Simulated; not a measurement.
Band-structure calculation of KSrPO4 (part 2 of 2)

KSrPO4 (Pnma, 28 atoms in the cell); DFT PBEsol, scalar-relativistic, plane waves, PAW, no spin polarisation; cutoff 420 eV, 4×4×4 k-mesh, Gaussian smearing of 0.02 eV. The structure derives from an entry of the Crystallography Open Database.

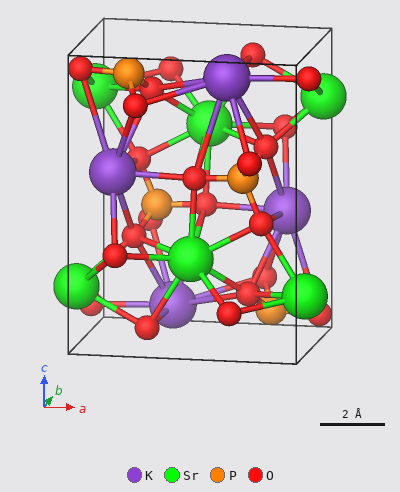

Figure 1. The structure as given in the input (ball-and-stick view of the cell of the calculation, seen slightly off an axis). An atom can appear more than once, as a periodic image.

**Output, continued**
```
  k-point 1: bands = ["-26.0665", "-26.0638", "-26.0353", "-26.0330", "-21.3245", "-21.3215", "-21.3030", "-21.3025", "-13.8526", "-13.8240", "-13.8214", "-13.7913", "-11.5122", "-11.3826", "-11.3565", "-11.3459", "-11.3181", "-11.3101", "-11.2320", "-11.2276", "-11.2266", "-11.1915", "-11.1048", "-11.0465", "-8.2082", "-8.2053", "-8.1864", "-8.1561", "-8.1127", "-8.0550", "-8.0016", "-7.9983", "-7.9917", "-7.9820", "-7.9653", "-7.9619", "-5.0513", "-5.0360", "-5.0119", "-5.0046",
      "-4.9969", "-4.9855", "-4.9520", "-4.9412", "-4.9214", "-4.9035", "-4.8697", "-4.8601", "-1.0886", "-0.7832", "-0.7065", "-0.5918", "1.0735", "1.2565", "1.3988", "1.4102", "1.4130", "1.4264", "1.4464", "1.5192", "1.5823", "1.6048", "1.6354", "1.6681", "3.2529", "3.3463", "3.5257", "3.5957", "3.6663", "3.6971", "3.7822", "3.8352", "3.9370", "3.9599", "4.0057", "4.0300", "4.0475", "4.1250", "4.2201", "4.4194",
      "4.4233", "4.5119", "4.5730", "4.6708", "5.2410", "5.3505", "5.4355", "5.5329", "5.5520", "5.5733", "5.5774", "5.7134", "5.7212", "5.7982", "5.9057", "5.9624", "11.4718", "12.6190", "12.6880", "12.8732", "12.9019", "12.9645", "13.0362", "13.2561", "13.4207", "13.5431", "13.6414", "13.8173", "13.8870", "13.9259", "14.0007", "14.1472", "14.2528", "14.3182", "14.5748", "14.6394", "14.6789", "14.9289", "15.0818", "15.2710",
      "15.3492", "15.4157", "15.5141", "15.7110", "15.7443", "15.9390", "15.9482", "15.9565", "15.9889", "16.1513", "16.1678", "16.3094", "16.4227", "16.4301", "16.5519", "16.8058", "16.8813", "16.9191", "16.9302", "16.9927", "17.1907", "17.2000", "17.2998", "17.3464", "17.5298", "17.5324", "17.5336", "17.8398", "17.9380", "17.9425", "17.9587", "18.1495", "18.1732", "18.2042", "18.3764", "18.5072", "18.6716", "18.7967", "18.8121", "18.9776",
      "19.1420", "19.7018", "19.7296", "19.7904", "20.1510", "20.1617"]
  k-point 2: bands = ["-26.0652", "-26.0652", "-26.0341", "-26.0341", "-21.3230", "-21.3230", "-21.3027", "-21.3027", "-13.8371", "-13.8371", "-13.8079", "-13.8079", "-11.4248", "-11.4248", "-11.3699", "-11.3699", "-11.3226", "-11.3226", "-11.2268", "-11.2268", "-11.2161", "-11.2161", "-11.0688", "-11.0688", "-8.1961", "-8.1961", "-8.1538", "-8.1538", "-8.0979", "-8.0979", "-7.9997", "-7.9997", "-7.9864", "-7.9864", "-7.9770", "-7.9770", "-5.0248", "-5.0248", "-5.0191", "-5.0191",
      "-4.9800", "-4.9800", "-4.9450", "-4.9450", "-4.9307", "-4.9307", "-4.8667", "-4.8667", "-0.9211", "-0.9211", "-0.6748", "-0.6748", "1.1373", "1.1373", "1.4066", "1.4066", "1.4198", "1.4198", "1.4963", "1.4963", "1.6196", "1.6196", "1.6352", "1.6352", "3.2983", "3.2983", "3.5464", "3.5464", "3.6852", "3.6852", "3.8879", "3.8879", "3.9852", "3.9852", "4.0828", "4.0828", "4.1011", "4.1011", "4.1494", "4.1494",
      "4.5244", "4.5244", "4.5626", "4.5626", "5.3905", "5.3905", "5.4421", "5.4421", "5.5698", "5.5698", "5.6385", "5.6385", "5.7151", "5.7151", "5.9039", "5.9039", "12.0004", "12.0004", "12.9176", "12.9176", "12.9647", "12.9647", "12.9962", "12.9962", "13.6334", "13.6334", "13.7661", "13.7661", "13.8844", "13.8844", "14.0062", "14.0062", "14.3439", "14.3439", "14.5551", "14.5551", "14.7357", "14.7357", "15.0735", "15.0735",
      "15.3476", "15.3476", "15.5923", "15.5923", "15.7887", "15.7887", "16.0587", "16.0587", "16.0822", "16.0822", "16.2071", "16.2071", "16.4588", "16.4588", "16.5742", "16.5742", "16.9183", "16.9183", "17.1595", "17.1595", "17.2618", "17.2618", "17.3381", "17.3381", "17.6090", "17.6090", "17.7609", "17.7609", "17.7633", "17.7633", "18.0503", "18.0503", "18.1457", "18.1457", "18.4358", "18.4358", "18.6838", "18.6838", "18.8157", "18.8157",
      "19.3725", "19.3725", "19.7360", "19.7360", "20.4339", "20.4339"]
  k-point 26: bands = ["-26.0493", "-26.0493", "-26.0493", "-26.0493", "-21.3114", "-21.3114", "-21.3114", "-21.3114", "-13.8254", "-13.8254", "-13.8254", "-13.8254", "-11.4783", "-11.4783", "-11.4783", "-11.4783", "-11.2777", "-11.2777", "-11.2777", "-11.2777", "-11.1214", "-11.1214", "-11.1214", "-11.1214", "-8.1182", "-8.1182", "-8.1182", "-8.1182", "-8.0489", "-8.0489", "-8.0489", "-8.0489", "-7.9756", "-7.9756", "-7.9756", "-7.9756", "-5.0186", "-5.0186", "-5.0186", "-5.0186",
      "-4.9402", "-4.9402", "-4.9402", "-4.9402", "-4.8530", "-4.8530", "-4.8530", "-4.8530", "-0.6270", "-0.6270", "-0.6270", "-0.6270", "1.2597", "1.2597", "1.2597", "1.2597", "1.5025", "1.5025", "1.5025", "1.5025", "1.7583", "1.7583", "1.7583", "1.7583", "3.4151", "3.4151", "3.4151", "3.4151", "3.5626", "3.5626", "3.5626", "3.5626", "3.8400", "3.8400", "3.8400", "3.8400", "4.2271", "4.2271", "4.2271", "4.2271",
      "4.2518", "4.2518", "4.2518", "4.2518", "5.2810", "5.2810", "5.2810", "5.2810", "5.4822", "5.4822", "5.4822", "5.4822", "5.6758", "5.6758", "5.6758", "5.6758", "13.1126", "13.1126", "13.1126", "13.1126", "13.4039", "13.4039", "13.4039", "13.4039", "13.7329", "13.7329", "13.7329", "13.7329", "14.0277", "14.0277", "14.0277", "14.0277", "14.5958", "14.5958", "14.5958", "14.5958", "15.1909", "15.1909", "15.1909", "15.1909",
      "15.3332", "15.3332", "15.3332", "15.3332", "15.7753", "15.7753", "15.7753", "15.7753", "16.0701", "16.0701", "16.0701", "16.0701", "16.3458", "16.3458", "16.3458", "16.3458", "16.6894", "16.6894", "16.6894", "16.6894", "16.9038", "16.9038", "16.9038", "16.9038", "17.6880", "17.6880", "17.6880", "17.6880", "17.9550", "17.9550", "17.9550", "17.9550", "18.5289", "18.5289", "18.5289", "18.5289", "18.9487", "18.9487", "18.9487", "18.9487",
      "19.7206", "19.7206", "19.7206", "19.7206", "20.3155", "20.3155"]
--- Löwdin populations: 28 sites ---
  site symbol       q [e]
     0      K      8.2172
     1      K      8.2172
     2      K      8.2172
     3      K      8.2172
     4     Sr      8.2364
     5     Sr      8.2364
     6     Sr      8.2364
     7     Sr      8.2364
     8      P      2.9833
     9      P      2.9833
    10      P      2.9833
    11      P      2.9833
    12      O      6.9782
    13      O      6.9782
    14      O      6.9782
    15      O      6.9782
    16      O      6.9755
    17      O      6.9755
    18      O      6.9755
    19      O      6.9755
    20      O      6.9755
    21      O      6.9755
    22      O      6.9755
    23      O      6.9755
    24      O      6.9533
    25      O      6.9533
    26      O      6.9533
    27      O      6.9533
  spilling = 0.014178 (of n_electrons = 192.000000)
```

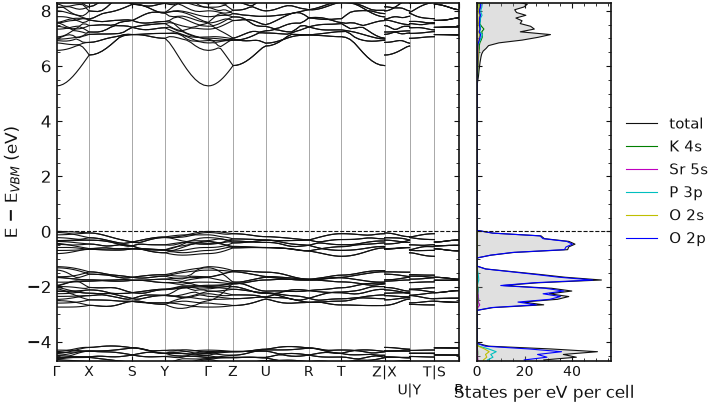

Figure 2. Band structure along Γ–X–S–Y–Γ–Z–U–R–T–Z|X–U|Y–T|S–R and density of states (projected on Löwdin-orthogonalised atomic shells), with energies from the valence-band top. There is a gap of 5.28 eV on this path, direct, at Γ.

This output came from the following input.

**Input**
```yaml
crystal:
  lattice:
    - [7.3169227876, 0.0, 0.0]
    - [0.0, 5.5321086771, 0.0]
    - [0.0, 0.0, 9.5967492875]
  atoms:
    - { symbol: K, position: [0.1572268661, 0.25, 0.5838887678] }
    - { symbol: K, position: [0.3427731339, 0.75, 0.0838887678] }
    - { symbol: K, position: [0.6572268661, 0.25, 0.9161112322] }
    - { symbol: K, position: [0.8427731339, 0.75, 0.4161112322] }
    - { symbol: Sr, position: [0.9977222141, 0.25, 0.1960070265] }
    - { symbol: Sr, position: [0.5022777859, 0.75, 0.6960070265] }
    - { symbol: Sr, position: [0.4977222141, 0.25, 0.3039929735] }
    - { symbol: Sr, position: [0.0022777859, 0.75, 0.8039929735] }
    - { symbol: P, position: [0.2269991925, 0.25, 0.917085344] }
    - { symbol: P, position: [0.2730008075, 0.75, 0.417085344] }
    - { symbol: P, position: [0.7269991925, 0.25, 0.582914656] }
    - { symbol: P, position: [0.7730008075, 0.75, 0.082914656] }
    - { symbol: O, position: [0.3072946873, 0.25, 0.0676344549] }
    - { symbol: O, position: [0.1927053127, 0.75, 0.5676344549] }
    - { symbol: O, position: [0.8072946873, 0.25, 0.4323655451] }
    - { symbol: O, position: [0.6927053127, 0.75, 0.9323655451] }
    - { symbol: O, position: [0.2916281726, 0.0195783406, 0.8388302817] }
    - { symbol: O, position: [0.2083718274, 0.9804216594, 0.3388302817] }
    - { symbol: O, position: [0.7916281726, 0.4804216594, 0.6611697183] }
    - { symbol: O, position: [0.7083718274, 0.5195783406, 0.1611697183] }
    - { symbol: O, position: [0.7083718274, 0.9804216594, 0.1611697183] }
    - { symbol: O, position: [0.7916281726, 0.0195783406, 0.6611697183] }
    - { symbol: O, position: [0.2083718274, 0.5195783406, 0.3388302817] }
    - { symbol: O, position: [0.2916281726, 0.4804216594, 0.8388302817] }
    - { symbol: O, position: [0.5157735863, 0.25, 0.5749720811] }
    - { symbol: O, position: [0.9842264137, 0.75, 0.0749720811] }
    - { symbol: O, position: [0.0157735863, 0.25, 0.9250279189] }
    - { symbol: O, position: [0.4842264137, 0.75, 0.4250279189] }
basis:
  ecutwfc: 420
kpoints:
  mp_grid: { grid: [4, 4, 4] }
  band_path:
    path:
      - [[0.0, 0.0, 0.0], [0.5, 0.0, 0.0], [0.5, 0.5, 0.0], [0.0, 0.5, 0.0], [0.0, 0.0, 0.0], [0.0, 0.0, 0.5], [0.5, 0.0, 0.5], [0.5, 0.5, 0.5], [0.0, 0.5, 0.5], [0.0, 0.0, 0.5]]
      - [[0.5, 0.0, 0.0], [0.5, 0.0, 0.5]]
      - [[0.0, 0.5, 0.0], [0.0, 0.5, 0.5]]
      - [[0.5, 0.5, 0.0], [0.5, 0.5, 0.5]]
    npoints: 10
hamiltonian:
  xc: pbesol
scf:
  occupations: { method: gaussian, width: 0.02 }
  n_extra_bands: 70
output:
  forces: true
  stress: true
  eigenvalues: true
  populations: true
  dos: { projected: true, de: 0.02, nscf_kmesh: { grid: [6, 6, 6] } }
  bader: false
```

Launch command:
```bash
dft run input.yaml --threads 8 --pin off --max-ram 22528MiB --backend cpu --events-out ev --progress --plain --runs-dir out
```

**Summary**

```tsv
quantity	value
outcome	converged
space group (tolerance 0.01 Å)	Pnma (62)
electrons treated	192
free energy	−32002.5364 eV
Fermi energy	8.625 eV
gap on the k-point mesh	5.28 eV
gap on the band path	5.28 eV
pressure	−0.01 GPa
largest force (length of the vector)	0.001 eV/Å
hardware	8 threads of Arm Neoverse N1, 98 GiB of memory available, shared host
wall time	3.5 min (CPU time 28 min)
peak memory	5.4 GiB
```
